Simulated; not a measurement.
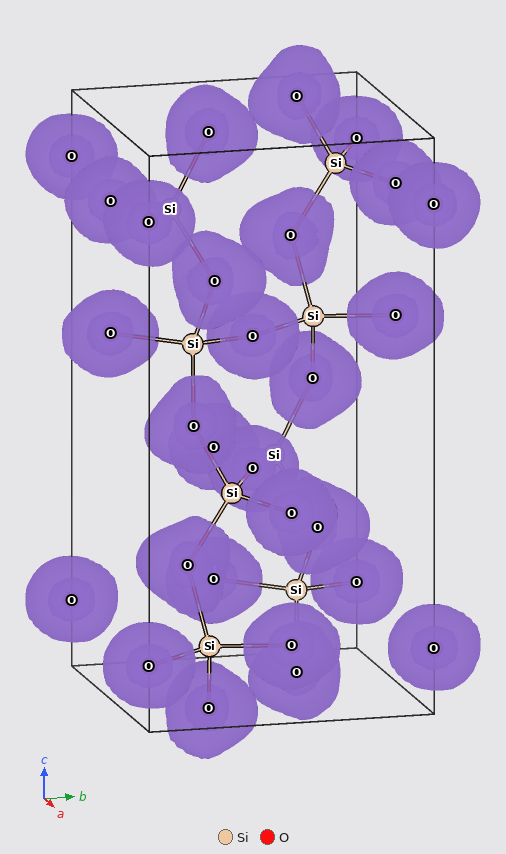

*SiO$_{2}$. Isosurface of the ELF at 0.75 (purple), seen slightly off an axis. Only the valence region is drawn (cores and ρ < 0.01 e/Å³ removed). Sticks mark near contacts.*

Space group I4₁22; a cell that goes back to a database of computed crystals (as listed there, or changed since), not necessarily the ambient phase.

All numbers below come from Kohn-Sham DFT of a periodic cell, PBEsol with D3(BJ), built-in PAW.

In a PAW calculation such maps are meaningful between the atoms, not at the nuclei.

> Describe the localisation domains.

The surface consists of 16 regions on O in which the atom's valence shell and bonds are merged, counted in one cell of 24 atoms. Regions shared between cells count once.

Values along some short contacts:
Si–O (1.61 Å): the ELF peaks at about 0.85 between the atoms; a short, strongly polar bond.

> Does the calculation give a band gap?

It is gapped, with a Kohn–Sham gap of 4.9 eV at the computed k-points (the band edges may lie off the mesh, which would make the gap smaller).

Run time: the PBEsol+D3(BJ) cell relaxation behind this (12 atoms in its input) took 66 s (wall time) on 4 threads of Arm Neoverse V2, with a peak memory of 0.65 GiB. The host was shared, so the time is rough. The program was a development build.
